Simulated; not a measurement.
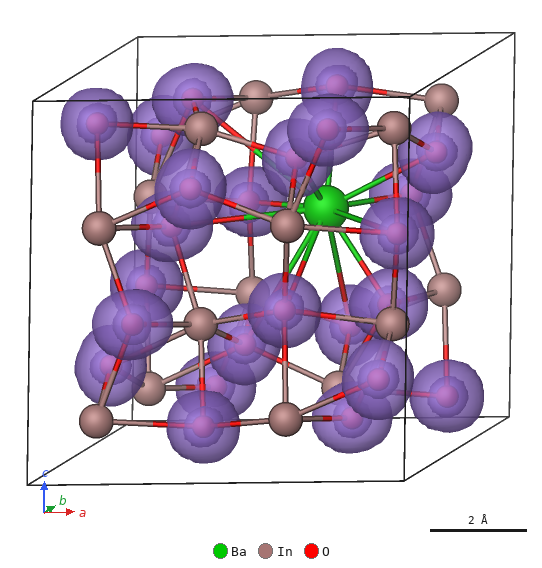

Figure. BaIn15O24 (cell with a defect). Isosurface of the electron localisation function at 0.75 (purple), seen slightly off an axis. Only the valence region is drawn (cores and ρ < 0.01 e/Å³ removed). Sticks mark near contacts.

Spin-polarised.

All numbers below come from an electronic-structure code, DFT PBE, scalar-relativistic, plane waves, PAW.

Q: Describe the localisation domains.

A: At this value the surface marks out 24 regions wrapped around O (the valence shell of each), counted in one cell of 40 atoms. Any copies at cell faces, edges or corners count once. Profiles from the grid: In–O (2.10 Å): the ELF peaks at about 0.80 in the valence shell of O, 0.6 Å from its nucleus, and is about 0.20 at the midpoint; no shared electron pair shows on this line. Ba–O (2.41 Å): the ELF is about 0.25 at the midpoint (no localised pair shows between them).

Timing: the PBE relaxation behind this (40 atoms in its input) took 2 min (wall time) on 8 threads of Arm Neoverse V2, with a peak memory of 2.5 GiB. The host was shared, so the time is rough. The program was a development build.
